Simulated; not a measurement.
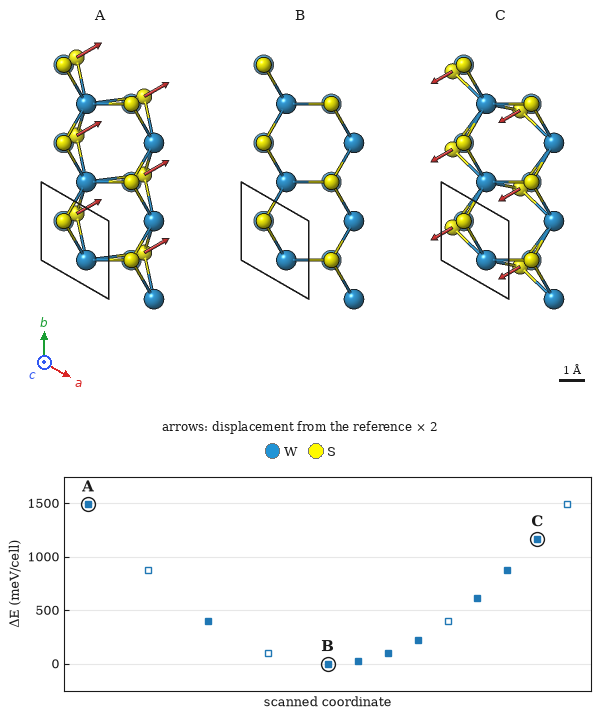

A scan of solid WS$_{2}$ (P6_3/mmc) along one coordinate. Hollow markers are points alike by symmetry, not computed again. The picture is a ball-and-stick view of the cell of the calculation, repeated 2 × 3 × 1 with one cell outlined, seen along the c axis. Red arrows: displacements from the reference.

Computed with DFT PBE, scalar-relativistic, plane waves, PAW. Set-up: plane-wave cutoff 420 eV; k-point mesh 12 × 12 × 4; occupations gaussian; smearing width 0.05 eV; no spin polarisation. Energies (free energies at the smearing named) are counted from the cell as listed in its source, which wasn't relaxed.

### Which coordinate changes from frame to frame?

An S atom (one in each cell of 6 atoms) is moved towards the nearest copy of atom 3 (S) at 3.180 Å, all else fixed. In the frames the displacement is −0.60 Å (A), 0.00 Å (B), 0.525 Å (C). The lowest computed point lies at the displacement 0.00 Å (0 meV/cell). The curvature at zero is about 8.8 eV/Å². The well is symmetric. At the highest point the shortest interatomic distance is 2.11 Å, against 2.45 Å in the reference. The distortion takes the space group from P6_3/mmc to P1.

Limits of the set-up: layers or molecules are held without a dispersion correction, so any spacing between them is unreliable.

Timing: 9 of the runs behind this (PBE single point; inputs of 6 atoms) needed 7.3 to 76 s of wall time each (median 57 s), on 2 threads of Intel Xeon Platinum 8259CL (Skylake/Cascade Lake). Launch command: `dft run input.yaml --threads 2 --pin off --max-ram 5120MiB --backend cpu --events-out ev --progress --plain --runs-dir out`. The hosts were shared, so the times are rough. The program was a development build.
